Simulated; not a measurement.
## InP$_{3}$: geometry relaxation (part 2 of 2)

InP$_{3}$ (R-3m, 16 atoms in the cell); DFT r2SCAN, scalar-relativistic, plane waves, PAW, no spin polarisation; cutoff 500 eV, 6×6×6 k-mesh, Gaussian smearing of 0.1 eV. The structure derives from an entry of the Crystallography Open Database. It belongs to a series of runs on one base structure; here: 0 of 4 In sites taken by Ga, cell and atoms relaxed.

Geometry of the input (Å; fractional positions):
```
-7.4830  0.0000  0.0000
-3.7415  6.4805  0.0000
-3.7415  2.1602  -6.7385
In 0.6351  0.6351  0.0946
In 0.1351  0.1351  0.5946
In 0.8649  0.8649  0.4054
In 0.3649  0.3649  0.9054
P  0.6223  0.6223  0.5794
P  0.1223  0.1223  0.0794
P  0.6223  0.1759  0.5794
P  0.1223  0.6759  0.0794
P  0.1759  0.6223  0.5794
P  0.6759  0.1223  0.0794
P  0.8777  0.8777  0.9206
P  0.3777  0.3777  0.4206
P  0.3241  0.8777  0.9206
P  0.8241  0.3777  0.4206
P  0.8777  0.3241  0.9206
P  0.3777  0.8241  0.4206
```

Output, continued
```
--- Forces (eV/Å), atoms counted from 1 ---
  atom   1  In     0.00000000    -0.00000000     0.00179598
  atom   2  In    -0.00000000    -0.00000000     0.00179598
  atom   3  In     0.00000000     0.00000000    -0.00179598
  atom   4  In     0.00000000     0.00000000    -0.00179598
  atom   5  P      0.00262691    -0.00151665     0.00115780
  atom   6  P      0.00262691    -0.00151665     0.00115780
  atom   7  P     -0.00000000     0.00303330     0.00115780
  atom   8  P      0.00000000     0.00303330     0.00115780
  atom   9  P     -0.00262691    -0.00151665     0.00115780
  atom  10  P     -0.00262691    -0.00151665     0.00115780
  atom  11  P     -0.00262691     0.00151665    -0.00115780
  atom  12  P     -0.00262691     0.00151665    -0.00115780
  atom  13  P      0.00262691     0.00151665    -0.00115780
  atom  14  P      0.00262691     0.00151665    -0.00115780
  atom  15  P     -0.00000000    -0.00303330    -0.00115780
  atom  16  P      0.00000000    -0.00303330    -0.00115780
  max |Σ_I F_I| component: 7.11e-17 eV/Å
--- Stress (GPa, compression-positive) ---
       -0.005308       0.000000       0.000000
        0.000000      -0.005308      -0.000000
        0.000000      -0.000000       0.007525
  P = ⅓ Tr σ = -0.0010 GPa (-0.010 kbar)
--- Band table (eV; the first three rows and the last of 32) ---
  k-point 0: bands = ["-7.1335", "-7.1335", "-7.0687", "-7.0046", "-7.0046", "-6.9964", "-6.9964", "-6.9769", "-6.9769", "-6.9227", "-6.9139", "-6.9098", "-6.9081", "-6.9081", "-6.8899", "-6.8899", "-6.8832", "-6.8832", "-6.8690", "-6.8690", "-6.8176", "-5.7866", "-4.4606", "-4.4606", "-4.0577", "-4.0577", "-1.9025", "-1.9025", "-0.7305", "-0.7305", "-0.5215", "-0.0356", "0.6401", "0.8317", "1.2190", "2.9061", "2.9061", "3.3814", "4.2322", "4.5559", "4.5559", "4.6402", "4.8877", "4.8877", "5.7075", "5.7075", "6.0420", "6.0578", "6.0578", "6.8634", "7.1730", "7.1730", "7.8278", "7.8342", "7.9016", "7.9016", "8.1482", "8.1482", "9.8865", "9.9704", "9.9704", "10.2942", "10.2942", "10.3481", "10.4519", "10.5593", "10.5593", "10.7048", "11.2575", "11.8098", "11.8098", "11.8136"]
  k-point 1: bands = ["-7.1248", "-7.1248", "-7.0656", "-7.0075", "-7.0075", "-7.0034", "-7.0034", "-6.9795", "-6.9795", "-6.9558", "-6.9185", "-6.9129", "-6.9047", "-6.9047", "-6.8905", "-6.8905", "-6.8820", "-6.8820", "-6.8696", "-6.8696", "-6.7273", "-5.8637", "-4.4426", "-4.4426", "-4.0941", "-4.0941", "-1.8224", "-1.8224", "-0.8020", "-0.8020", "-0.6071", "-0.2000", "0.9458", "0.9544", "1.4429", "2.9745", "2.9745", "3.4282", "4.1067", "4.1613", "4.6655", "4.6655", "4.6910", "4.6910", "5.8264", "5.8264", "5.9536", "5.9536", "6.0611", "6.4878", "7.1928", "7.1968", "7.1968", "7.7081", "7.7081", "7.9313", "7.9313", "8.9988", "9.9610", "10.0381", "10.0381", "10.0843", "10.6275", "10.6723", "10.6723", "10.7295", "10.7295", "10.8989", "11.4011", "11.8462", "11.9658", "11.9658"]
  k-point 2: bands = ["-7.1011", "-7.1011", "-7.0551", "-7.0344", "-7.0344", "-7.0023", "-6.9998", "-6.9998", "-6.9861", "-6.9861", "-6.9143", "-6.9111", "-6.8989", "-6.8989", "-6.8923", "-6.8923", "-6.8787", "-6.8787", "-6.8715", "-6.8715", "-6.5465", "-6.0623", "-4.3868", "-4.3868", "-4.1862", "-4.1862", "-1.6035", "-1.6035", "-1.0089", "-1.0089", "-0.6906", "-0.4663", "1.2857", "1.6439", "1.7594", "3.2211", "3.2211", "3.2732", "3.5618", "3.9809", "4.2122", "4.2122", "4.9421", "4.9421", "5.3479", "5.6711", "5.6711", "5.7332", "6.1588", "6.1588", "7.2088", "7.2088", "7.2721", "7.2721", "7.6252", "7.6252", "7.8488", "9.3444", "9.9322", "10.2678", "10.3946", "10.3946", "10.8857", "10.8857", "11.0708", "11.3225", "11.3225", "11.4416", "11.5621", "12.1050", "12.1229", "12.1229"]
  k-point 31: bands = ["-7.1639", "-7.1639", "-7.0544", "-7.0544", "-7.0153", "-7.0153", "-6.9874", "-6.9874", "-6.9338", "-6.9338", "-6.9219", "-6.9219", "-6.8998", "-6.8998", "-6.8929", "-6.8929", "-6.8753", "-6.8753", "-6.8727", "-6.8727", "-6.0966", "-6.0966", "-4.8019", "-4.8019", "-4.2575", "-4.2575", "-1.5953", "-1.5953", "-1.2058", "-1.2058", "0.2736", "0.2736", "2.5122", "2.5122", "2.7507", "2.7507", "3.1123", "3.1123", "3.1492", "3.1492", "3.7717", "3.7717", "4.5392", "4.5392", "4.6343", "4.6343", "5.4649", "5.4649", "6.1445", "6.1445", "6.5149", "6.5149", "6.7662", "6.7662", "7.4673", "7.4673", "9.4361", "9.4361", "10.6138", "10.6138", "10.8504", "10.8504", "11.3470", "11.3470", "11.8106", "11.8106", "12.0151", "12.0151", "12.4823", "12.4823", "12.9556", "12.9556"]
--- Relaxed structure (3 steps of the walk, 3 accepted, 1 SCFs on fresh bases) ---
  F+E_penalty+E_count = -31559.56485754 eV   max|allowed force component| = 3.033e-3 eV/Å   (the final SCF, on the basis selected at the relaxed cell)
  cell:  # Å, volume = 326.3445 Å³
    - [-7.484435354662179, -4.4636798590279494e-33, 2.2318399295139747e-33]
    - [-3.7422176773310896, 6.481711150119843, -1.751028419337752e-16]
    - [-3.7422176773310896, 2.1605703833732806, -6.727094934519196]
  atoms:
    - { symbol: In, position: [0.6355047760676318, 0.635504776067632, 0.09348567179710428] }
    - { symbol: In, position: [0.13550477606763195, 0.13550477606763187, 0.5934856717971042] }
    - { symbol: In, position: [0.864495223932368, 0.8644952239323679, 0.40651432820289574] }
    - { symbol: In, position: [0.3644952239323681, 0.36449522393236794, 0.9065143282028958] }
    - { symbol: P, position: [0.6224079527063612, 0.6224079527063614, 0.5793174645286852] }
    - { symbol: P, position: [0.1224079527063614, 0.12240795270636143, 0.0793174645286851] }
    - { symbol: P, position: [0.6224079527063614, 0.175866630058592, 0.5793174645286852] }
    - { symbol: P, position: [0.12240795270636141, 0.675866630058592, 0.0793174645286851] }
    - { symbol: P, position: [0.1758666300585919, 0.6224079527063614, 0.5793174645286852] }
    - { symbol: P, position: [0.6758666300585918, 0.12240795270636143, 0.0793174645286851] }
    - { symbol: P, position: [0.8775920472936386, 0.8775920472936385, 0.920682535471315] }
    - { symbol: P, position: [0.3775920472936381, 0.3775920472936385, 0.4206825354713149] }
    - { symbol: P, position: [0.32413336994140773, 0.8775920472936385, 0.920682535471315] }
    - { symbol: P, position: [0.8241333699414075, 0.3775920472936385, 0.4206825354713149] }
    - { symbol: P, position: [0.8775920472936382, 0.324133369941408, 0.920682535471315] }
    - { symbol: P, position: [0.3775920472936383, 0.824133369941408, 0.4206825354713149] }
```

Trajectory as extended XYZ (Å, eV, eV/Å), 4 frames, from step=1 to step=4
```
16
Lattice="-7.4830 0.0000 0.0000 -3.7415 6.4805 0.0000 -3.7415 2.1602 -6.7385" Properties=species:S:1:pos:R:3:forces:R:3 step=1 energy=-31559.56391 pressure_GPa=-0.07
In   -7.4830    4.3203   -0.6376    0.0000   0.0000   0.0371
In   -3.7415    2.1602   -4.0069    0.0000   0.0000   0.0371
In  -11.2245    6.4805   -2.7316    0.0000   0.0000  -0.0371
In   -7.4830    4.3203   -6.1009    0.0000   0.0000  -0.0371
P    -9.1532    5.2846   -3.9040   -0.0140   0.0081   0.0277
P    -1.6702    0.9643   -0.5348   -0.0140   0.0081   0.0277
P    -7.4830    2.3917   -3.9040    0.0000  -0.0161   0.0277
P    -3.7415    4.5518   -0.5348    0.0000  -0.0161   0.0277
P    -5.8128    5.2846   -3.9040    0.0140   0.0081   0.0277
P    -5.8128    0.9643   -0.5348    0.0140   0.0081   0.0277
P   -13.2958    7.6763   -6.2037    0.0140  -0.0081  -0.0277
P    -5.8128    3.3560   -2.8345    0.0140  -0.0081  -0.0277
P    -9.1532    7.6763   -6.2037   -0.0140  -0.0081  -0.0277
P    -9.1532    3.3560   -2.8345   -0.0140  -0.0081  -0.0277
P   -11.2245    4.0888   -6.2037    0.0000   0.0161  -0.0277
P    -7.4830    6.2489   -2.8345    0.0000   0.0161  -0.0277
16
Lattice="-7.4908 0.0000 0.0000 -3.7454 6.4872 0.0000 -3.7454 2.1624 -6.7164" Properties=species:S:1:pos:R:3:forces:R:3 step=2 energy=-31559.56433 pressure_GPa=-0.04
In   -7.4908    4.3248   -0.6246    0.0000   0.0000  -0.0138
In   -3.7454    2.1624   -3.9828    0.0000   0.0000  -0.0138
In  -11.2362    6.4872   -2.7336    0.0000   0.0000   0.0138
In   -7.4908    4.3248   -6.0917    0.0000   0.0000   0.0138
P    -9.1634    5.2905   -3.8904    0.0147  -0.0085  -0.0161
P    -1.6726    0.9657   -0.5323    0.0147  -0.0085  -0.0161
P    -7.4908    2.3935   -3.8904    0.0000   0.0170  -0.0161
P    -3.7454    4.5559   -0.5323    0.0000   0.0170  -0.0161
P    -5.8182    5.2905   -3.8904   -0.0147  -0.0085  -0.0161
P    -5.8182    0.9657   -0.5323   -0.0147  -0.0085  -0.0161
P   -13.3090    7.6840   -6.1841   -0.0147   0.0085   0.0161
P    -5.8182    3.3591   -2.8259   -0.0147   0.0085   0.0161
P    -9.1634    7.6840   -6.1841    0.0147   0.0085   0.0161
P    -9.1634    3.3591   -2.8259    0.0147   0.0085   0.0161
P   -11.2362    4.0938   -6.1841    0.0000  -0.0170   0.0161
P    -7.4908    6.2562   -2.8259    0.0000  -0.0170   0.0161
16
Lattice="-7.4844 0.0000 0.0000 -3.7422 6.4817 0.0000 -3.7422 2.1606 -6.7271" Properties=species:S:1:pos:R:3:forces:R:3 step=3 energy=-31559.56491 pressure_GPa=-0.00
In   -7.4844    4.3211   -0.6289    0.0000   0.0000   0.0018
In   -3.7422    2.1606   -3.9924    0.0000   0.0000   0.0018
In  -11.2267    6.4817   -2.7347    0.0000   0.0000  -0.0018
In   -7.4844    4.3211   -6.0982    0.0000   0.0000  -0.0018
P    -9.1555    5.2859   -3.8971    0.0026  -0.0015   0.0012
P    -1.6711    0.9648   -0.5336    0.0026  -0.0015   0.0012
P    -7.4844    2.3916   -3.8971    0.0000   0.0030   0.0012
P    -3.7422    4.5521   -0.5336    0.0000   0.0030   0.0012
P    -5.8134    5.2859   -3.8971   -0.0026  -0.0015   0.0012
P    -5.8134    0.9648   -0.5336   -0.0026  -0.0015   0.0012
P   -13.2978    7.6775   -6.1935   -0.0026   0.0015  -0.0012
P    -5.8134    3.3564   -2.8300   -0.0026   0.0015  -0.0012
P    -9.1555    7.6775   -6.1935    0.0026   0.0015  -0.0012
P    -9.1555    3.3564   -2.8300    0.0026   0.0015  -0.0012
P   -11.2267    4.0901   -6.1935    0.0000  -0.0030  -0.0012
P    -7.4844    6.2507   -2.8300    0.0000  -0.0030  -0.0012
16
Lattice="-7.4844 0.0000 0.0000 -3.7422 6.4817 0.0000 -3.7422 2.1606 -6.7271" Properties=species:S:1:pos:R:3:forces:R:3 step=4 energy=-31559.56486 pressure_GPa=-0.00
In   -7.4844    4.3211   -0.6289    0.0000   0.0000   0.0018
In   -3.7422    2.1606   -3.9924    0.0000   0.0000   0.0018
In  -11.2267    6.4817   -2.7347    0.0000   0.0000  -0.0018
In   -7.4844    4.3211   -6.0982    0.0000   0.0000  -0.0018
P    -9.1555    5.2859   -3.8971    0.0026  -0.0015   0.0012
P    -1.6711    0.9648   -0.5336    0.0026  -0.0015   0.0012
P    -7.4844    2.3916   -3.8971    0.0000   0.0030   0.0012
P    -3.7422    4.5521   -0.5336    0.0000   0.0030   0.0012
P    -5.8134    5.2859   -3.8971   -0.0026  -0.0015   0.0012
P    -5.8134    0.9648   -0.5336   -0.0026  -0.0015   0.0012
P   -13.2978    7.6775   -6.1935   -0.0026   0.0015  -0.0012
P    -5.8134    3.3564   -2.8300   -0.0026   0.0015  -0.0012
P    -9.1555    7.6775   -6.1935    0.0026   0.0015  -0.0012
P    -9.1555    3.3564   -2.8300    0.0026   0.0015  -0.0012
P   -11.2267    4.0901   -6.1935    0.0000  -0.0030  -0.0012
P    -7.4844    6.2507   -2.8300    0.0000  -0.0030  -0.0012
```

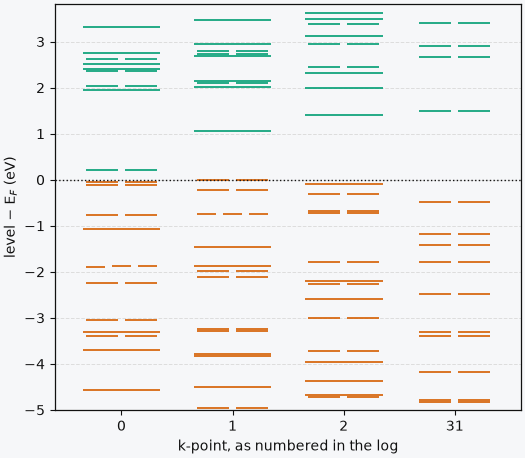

**Figure 1.** Kohn–Sham levels near the Fermi level (dotted) at the few k-points that the log prints; levels within 0.02 eV of each other stand side by side. The system is metallic on the full mesh.

The r2SCAN cell relaxation behind this (16 atoms in its input) needed 9.8 min of wall time on 2 threads of AMD EPYC (Zen 3), with a peak memory of 2 GiB. Launch command: `dft run input.yaml --threads 2 --pin off --max-ram 5120MiB --backend cpu --events-out ev --progress --plain --runs-dir out`. The host was shared with other jobs. The program was a development build.
